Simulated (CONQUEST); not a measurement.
## A series of single points on NbRu

System: NbRu (2 atoms in the cell).
Method: Kohn-Sham DFT of a periodic cell, PBE, PseudoDojo NC PBE, no spin polarisation (CONQUEST 1.3).

The 7 runs differ only in the geometry, by an even scaling of the cell at fixed fractional positions. The structure derives from an entry of the Crystallography Open Database.

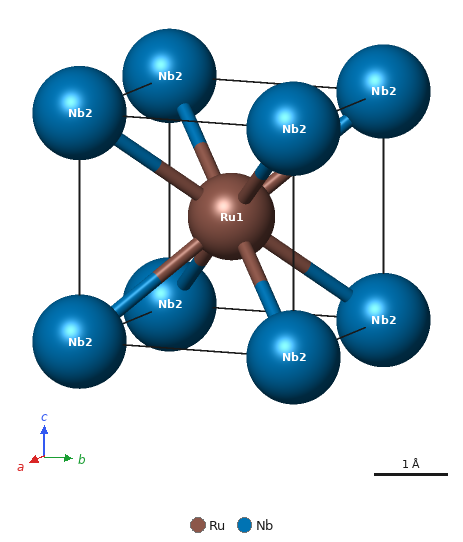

Figure 1. The structure of run 4 (ball-and-stick view of the cell of the calculation, seen slightly off an axis; atoms are numbered from 1 in the order of the input).

### Input of run 4
```
IO.Title NbRu
IO.Coordinates coords.dat
IO.FractionalAtomicCoords T
IO.Iprint 2
IO.Iprint_init 1
General.NumberOfSpecies 2
General.PseudopotentialType hamann
AtomMove.TypeOfRun static
AtomMove.FullStress T
Grid.PointsAlongX 32
Grid.PointsAlongY 32
Grid.PointsAlongZ 32
DM.SolutionMethod diagon
Diag.MPMesh T
Diag.GammaCentred T
Diag.MPMeshX 7
Diag.MPMeshY 7
Diag.MPMeshZ 7
Diag.kT 0.00183747
minE.SCTolerance 1e-6
SC.MaxIters 100
IO.AtomChargeOutput T
%block ChemicalSpeciesLabel
1 101.070 Ru
2 92.910 Nb
%endblock
```

Command:
```bash
Conquest
```

Lattice vectors (Å) and fractional positions of run 4:
```
   3.184000    0.000000    0.000000
   0.000000    3.184000    0.000000
   0.000000    0.000000    3.184000
Ru  0.500000  0.500000  0.500000
Nb  0.000000  0.000000  0.000000
```

Run 2 has the same physical settings and fractional positions; its lattice vectors (Å) are:
```
   3.140968    0.000000    0.000000
   0.000000    3.140968    0.000000
   0.000000    0.000000    3.140968
```

### Results, with one run withheld

| run | volume per atom (Å³) | free energy per atom, from the lowest run given (meV) | pressure (GPa) |
| --- | --- | --- | --- |
| 1 | 15.171 | 45.80 | 16.18 |
| 2 | 15.494 | ? | ? |
| 3 | 15.817 | 3.56 | 4.30 |
| 4 | 16.139 | 0.00 | −0.26 |
| 5 | 16.462 | 4.61 | −4.42 |
| 6 | 16.785 | 18.97 | −9.20 |
| 7 | 17.108 | 40.29 | −11.97 |

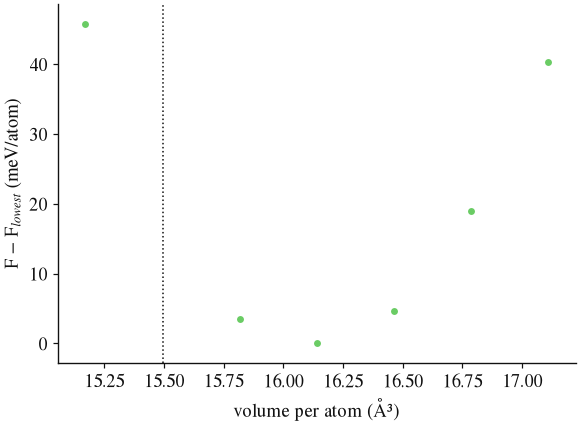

Figure 2. Free energy per atom of the runs given; the dotted line marks run 2.

What should run 2 give?

A cubic polynomial in V^(−2/3) (the Birch–Murnaghan form), fitted to the 6 runs given, misses them by at most 0.42 meV per atom. With x = V^(−2/3) − 0.15602 Å⁻², it reads F = 0.14272 − 1611 x + 1.0935e+06 x² + 3.1829e+06 x³ (meV per atom). At run 2 it gives 18.70 meV per atom, and the run itself gives 19.05. The slope of the fit gives a pressure −dF/dV of 10.30 GPa there, and the run prints 10.56 GPa. The two needn't agree exactly: the fit is approximate, and the printed stress carries an error of its own. The fit has its minimum at 16.113 Å³ per atom, where V d²F/dV² gives 239 GPa: the bulk modulus at this level, since symmetry fixes the shape and the positions.

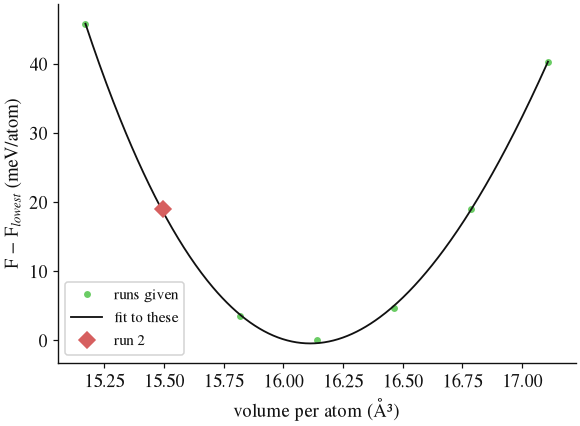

Figure 3. The fit and the withheld run.

### Some lines of the output (run 2)
```
[...]
          DFT Total Energy                 :      -163.355308858553769 Ha
          Free Energy (E-TS)               :      -163.356146824890772 Ha
          DFT Total Energy                 :      -163.355088410903534 Ha
          Free Energy (E-TS)               :      -163.356106905012609 Ha
          DFT Total Energy                 :      -163.355298275704968 Ha
          Free Energy (E-TS)               :      -163.356105255845847 Ha
          DFT Total Energy                 :      -163.355318581359569 Ha
          Free Energy (E-TS)               :      -163.356105017508412 Ha
          DFT Total Energy                 :      -163.355317635220729 Ha
          Free Energy (E-TS)               :      -163.356104849088069 Ha
          DFT Total Energy                 :      -163.355317756017030 Ha
      | Free Energy as E-TS      =      -163.356104849088069 Ha
      |* DFT total energy        =      -163.355317756017030 Ha
    force: Average pressure:     10.55806035 GPa
```

Notes: With a small basis of atomic orbitals these values can differ much from converged plane-wave results.

Timing: 7 timed runs behind this (PBE equation of state) needed 70 to 89 s of wall time each (median 78 s), on one thread of Intel Xeon Platinum 8488C (Sapphire Rapids). The hosts were shared with other jobs, which can slow a run.
